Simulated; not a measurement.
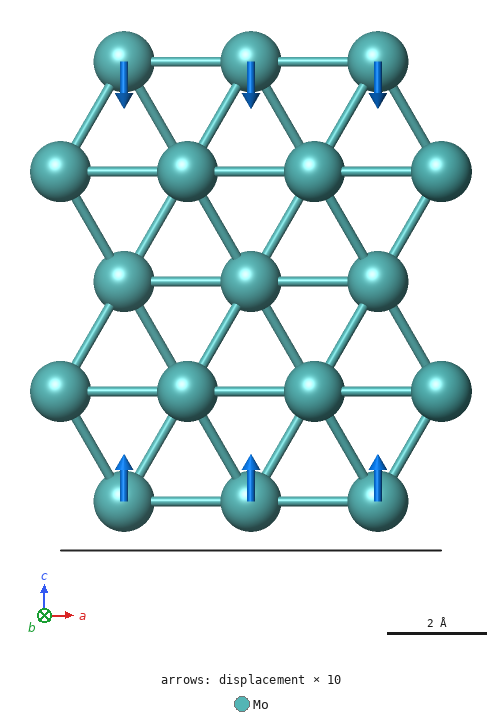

A (1 1 0) slab of Mo as cut from the relaxed bulk. The blue arrows show how the atoms are displaced, magnified 10 times. A ball-and-stick model of the 3 × 3 repeat of the cell, outlined in the plane, without the vacuum, seen along the b axis.

Computed with DFT PBE, scalar-relativistic, plane waves, PAW. (plane-wave cutoff 420 eV; occupations gaussian; smearing width 0.1 eV; no spin polarisation) The k-mesh is chosen for each cell (13×13×15, 13×13×1).

Question: What was done to the structure, and with what result?

Answer: The atoms of the slab are relaxed at the bulk's in-plane cell. The surface energy (mean of the two faces) falls from 2.93 to 2.85 J/m². The top spacing, between the Mo and Mo planes, goes from 2.23 to 2.13 Å (−4.9 %), the bottom one (Mo to Mo) from 2.23 to 2.13 Å (−4.9 %). The lattice vectors keep their values. The largest moves relative to the structure's centre, 0.097 Å, are those of Mo atoms. Among the bonded contacts that change: Mo–Mo 2.737 → 2.648 to 2.748 Å.

Wall-clock times, where recorded: PBE single point (2 runs), 2 to 6.8 s each; PBE relaxation (5 atoms), 52 s. They ran on 4 threads of Intel Xeon Platinum 8375C (Ice Lake). The times give a sense of scale, and aren't a controlled comparison. The hosts were shared, and the program was a development build.
